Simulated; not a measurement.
A series of calculations on NaI

Part 1: A change

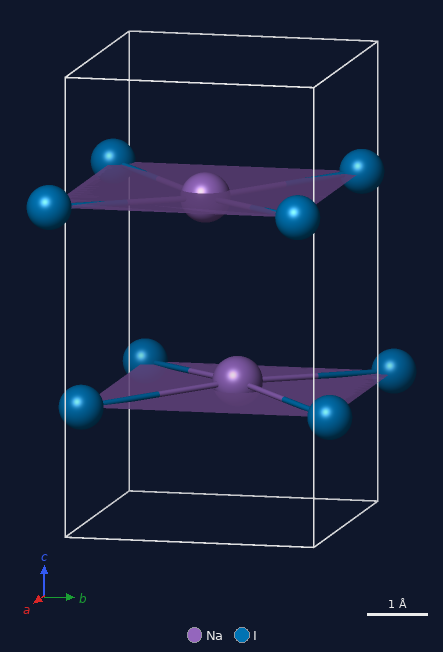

Reference structure: a symmetric starting cell of NaI. The picture is a polyhedral view of the cell of the calculation, seen slightly off an axis.

All numbers below come from DFT PBEsol, scalar-relativistic, plane waves, PAW. Set-up: plane-wave cutoff 420 eV; k-point mesh 6 × 6 × 4; occupations gaussian; smearing width 0.02 eV; no spin polarisation.

Change: The cell is strained by −0.8 % along c, −1.9 % along a, −2.8 % along b (volume −5.4 %) and atoms are displaced by up to 0.12 Å (root mean square over those that move 0.10 Å) relative to the cell. No relaxation follows. The starting cell wasn't computed here and needn't be at equilibrium, so the pressure needn't be due to the change alone.

Question: What does the calculation give for the changed structure?

Answer: The pressure is 0.2 GPa (not all of it need come from the change, since the unchanged cell can be under pressure at this level too). The principal stresses (compression positive) are 0.6 GPa along b, 0.4 GPa along a, −0.4 GPa along c. The largest forces, 0.15 eV/Å, act on 2 I atoms of the calculation's cell. The forces point straight back along the displacements (cosine −1.00). Among the bonded contacts that change: I–Na 3.149 → 3.091 Å. The space group stays Pmma (No. 51).

Drawn alike, the variant:

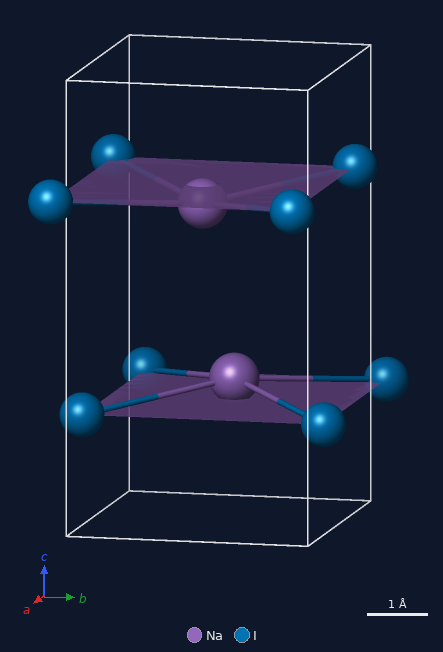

Part 2: A change

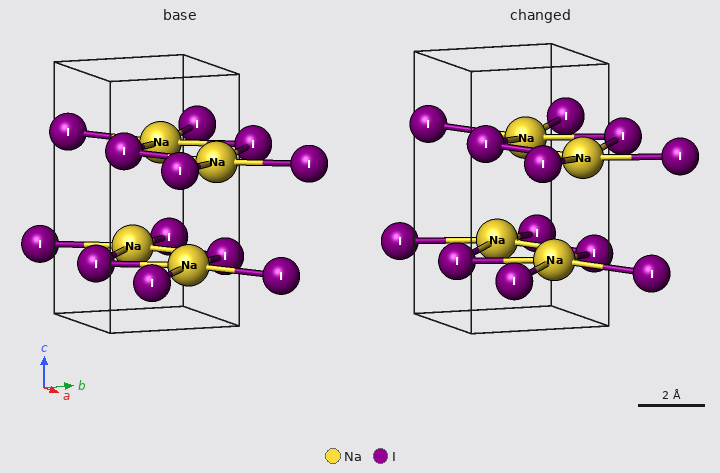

Left: a symmetric starting cell of NaI. Right: the same structure after one change, at the same scale. The picture is a ball-and-stick view of the cell of the calculation, repeated 2 × 1 × 1 with one cell outlined, seen slightly off an axis.

The calculation used DFT PBE, scalar-relativistic, plane waves, PAW. (plane-wave cutoff 420 eV; k-point mesh 6 × 6 × 4; occupations gaussian; smearing width 0.02 eV; no spin polarisation)

What distinguishes the right structure from the left one?

The cell is strained by +6.2 % along b, +4.2 % along c, +2.3 % along a (volume +13.3 %) and the Na atoms are displaced by 0.09 Å relative to the cell. No relaxation follows. The starting cell wasn't computed here and needn't be at equilibrium, so the pressure needn't be due to the change alone.

And its effect?

The pressure is −1.1 GPa (not all of it need come from the change, since the unchanged cell can be under pressure at this level too). The principal stresses (compression positive) are −1.3 GPa along a, −2.1 GPa along b, none along the third axis. The largest forces, 0.09 eV/Å, act on 2 I atoms of the calculation's cell. The forces mostly point back along the displacements (cosine −0.71). Some distances before and after: I–Na 3.149 → 3.285 Å. The space group stays Pmma (No. 51).

Part 3: Distortion

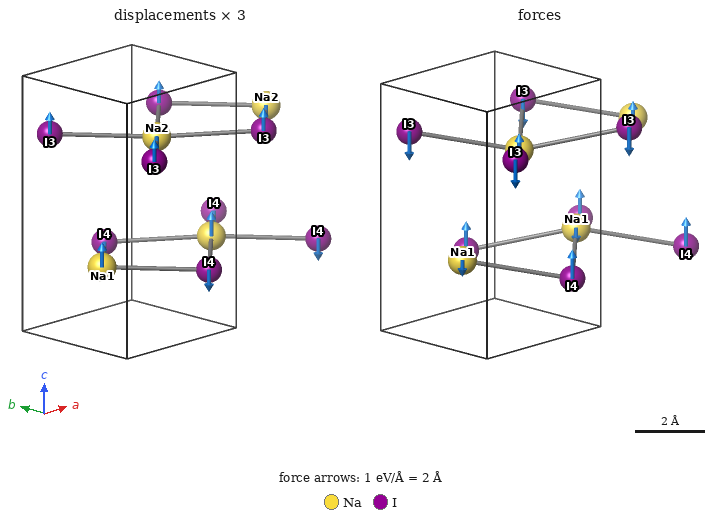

Left: a symmetric starting cell of NaI, with blue arrows for the displacements applied to it (without the part that the change of the cell carries along). Right: the displaced structure with the computed forces. Besides, the cell is strained by +4.1 % along a, +1.5 % along b, −3.2 % along c (volume +2.3 %). The picture is a ball-and-stick view of the cell of the calculation, repeated 2 × 1 × 1 with one cell outlined, seen from a free direction.

All numbers below come from an electronic-structure code, DFT PBEsol, scalar-relativistic, plane waves, PAW. Set-up: plane-wave cutoff 420 eV; k-point mesh 6 × 6 × 4; occupations gaussian; smearing width 0.02 eV; no spin polarisation.

**How do the forces relate to the distortion?**

Atoms are displaced by up to 0.25 Å (root mean square over those that move 0.24 Å) relative to the cell: I4 0.23 Å along −c, Na1 0.25 Å along +c. No relaxation follows. The starting cell wasn't computed here and needn't be at equilibrium, so the pressure needn't be due to the change alone. Among the bonded contacts that change: I–Na 3.149 → 3.296 Å. The space group stays Pmma (No. 51). The pressure is −1.6 GPa (not all of it need come from the change, since the unchanged cell can be under pressure at this level too). The principal stresses (compression positive) are −0.9 GPa along c, −1.8 GPa along a, −2.2 GPa along b. The largest forces, 0.44 eV/Å, act on I3 and I4; on I3 it points along −c. The forces mostly point back along the displacements (cosine −0.95).

Part 4: Distortion

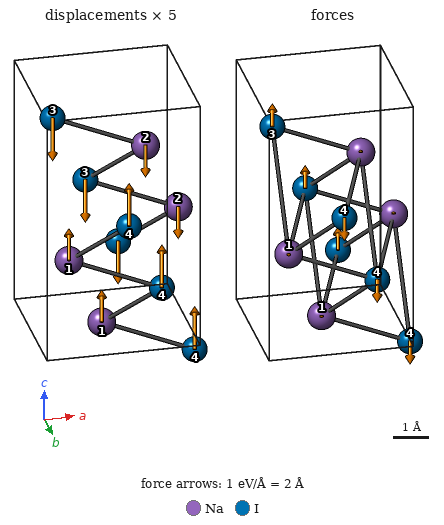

Left: a symmetric starting cell of NaI, with orange arrows for the displacements applied to it (without the part that the change of the cell carries along). Right: the displaced structure with the computed forces. Besides, the cell is strained by −5.8 % along a and +0.2 % across it (volume −5.5 %). The picture is a ball-and-stick view of the cell of the calculation, repeated 1 × 2 × 1 with one cell outlined, seen from a free direction.

Computed with an electronic-structure code, DFT PBEsol, scalar-relativistic, plane waves, PAW. (plane-wave cutoff 420 eV; k-point mesh 6 × 6 × 4; occupations gaussian; smearing width 0.02 eV; no spin polarisation)

**How do the forces relate to the distortion?**

Atoms are displaced by up to 0.28 Å (root mean square over those that move 0.25 Å) relative to the cell: I3 0.28 Å along −c, Na1 0.21 Å along +c. No relaxation follows. The starting cell wasn't computed here and needn't be at equilibrium, so the pressure needn't be due to the change alone. Near-neighbour distances before and after: I–Na 4.224 → 3.812 Å, I–Na 3.149 → 3.052 Å. The space group stays Pmma (No. 51). The pressure is 1.3 GPa (not all of it need come from the change, since the unchanged cell can be under pressure at this level too). The principal stresses (compression positive) are 2.4 GPa along a, 1.3 GPa along c, 0.2 GPa along b. The largest forces, 0.38 eV/Å, act on I3 and I4; on I3 it points along +c. The forces mostly point back along the displacements (cosine −0.86).

Wall-clock times with 4 atoms in the input: PBEsol single point (3 runs), 23 to 32 s each; PBE single point, 39 s. They ran on one thread (processor not recorded). Launch command: `dft run input.yaml --threads 1 --pin off --max-ram 1331MiB --backend cpu --events-out ev --progress --plain --runs-dir out`. The times give a sense of scale, and aren't a controlled comparison. The program was a development build.
